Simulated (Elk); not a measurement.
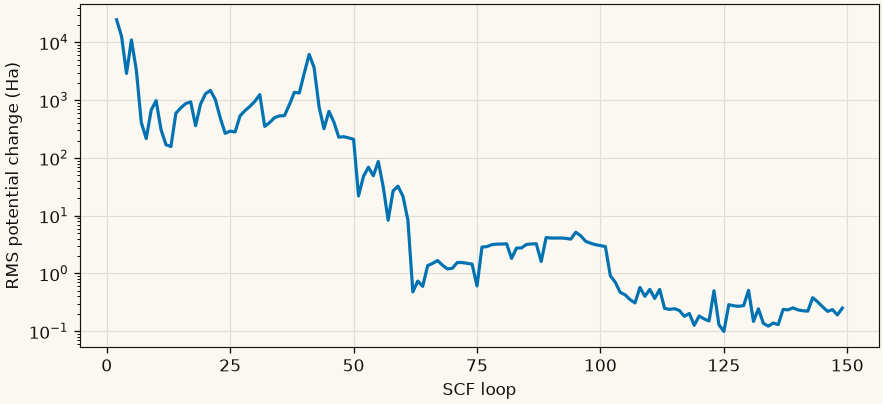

Convergence history. SCF loops of a calculation: RMS potential change. The run: PrS (Fm-3m, 2 atoms in the cell), by DFT, TB-mBJ exchange potential with LDA correlation, all-electron APW+lo, Dirac cores, scalar-relativistic bands in Elk; R·Gmax 8, smearing of 0.082 eV, 9×9×9 k-mesh, collinear spins. The target for the potential change is 10⁻⁶ Ha, and the program also tests an averaged energy change.

The run gave up at step 150 without converging. The potential change stalls around 0.2 from about step 104 on. The potential change starts near 2 × 10⁴ and ends near 0.3 Ha.

Cost: the Elk run behind this (2 atoms in its input) lasted 16 min of wall time on one thread of Arm Neoverse V1. Launch command: `OMP_NUM_THREADS=1 elk`. The host was shared with other jobs.
